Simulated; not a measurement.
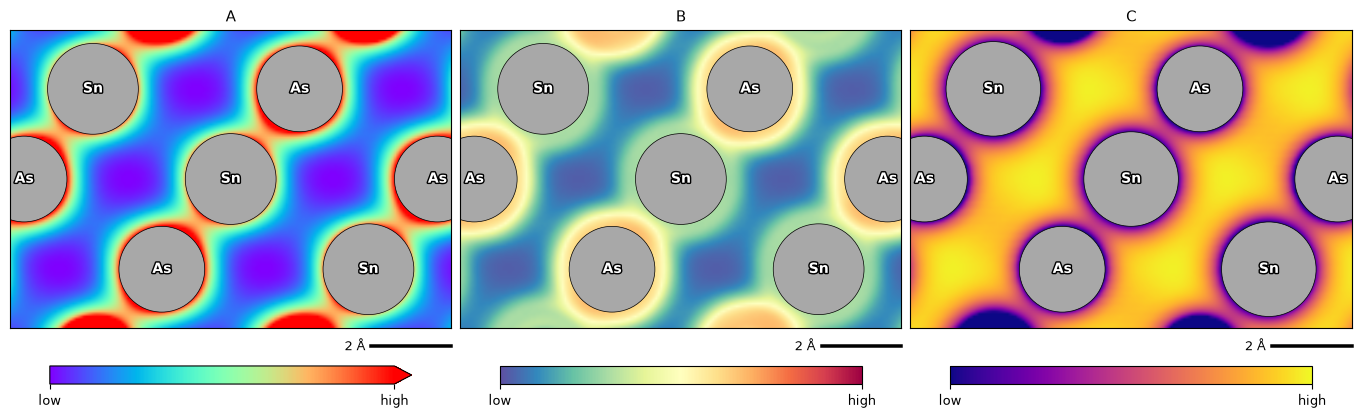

SnAs: 3 fields on the (110) plane of the conventional cell, with unlabelled colour scales. Grey discs cover the atomic cores.

Space group R-3m; computed without spin polarisation.

Theory: DFT PBEsol, scalar-relativistic, plane waves, PAW.

```
CELL_PARAMETERS angstrom
2.76856 0.00000 -2.76856
-2.76856 2.76856 0.00000
5.98008 5.98008 5.98008
ATOMIC_POSITIONS crystal
Sn 0.00000 0.00000 0.00000
Sn 0.66667 0.33333 0.33333
Sn 0.33333 0.66667 0.66667
As 0.33333 0.66667 0.16667
As 0.00000 0.00000 0.50000
As 0.66667 0.33333 0.83333
```

> Which field does each panel show? The fields are: electron localisation function, electrostatic potential energy of an electron and valence pseudo-density.

Panel A: valence pseudo-density. Panel B: electron localisation function. Panel C: electrostatic potential energy of an electron (low next to the atoms, rising into the space between them). From the grid: Sn–As (2.84 Å): ρ at the midpoint is about 0.3 e/Å³; the ELF is about 0.50 at the midpoint.

The PBEsol single point behind this (2 atoms in its input) took 26 s of wall time on one thread of Arm Neoverse V1, with a peak memory of 0.54 GiB. Command: `dft run input.yaml --threads 1 --pin off --max-ram 2560MiB --backend cpu --events-out ev --progress --plain --runs-dir out`. The host was shared, and the program was a development build.
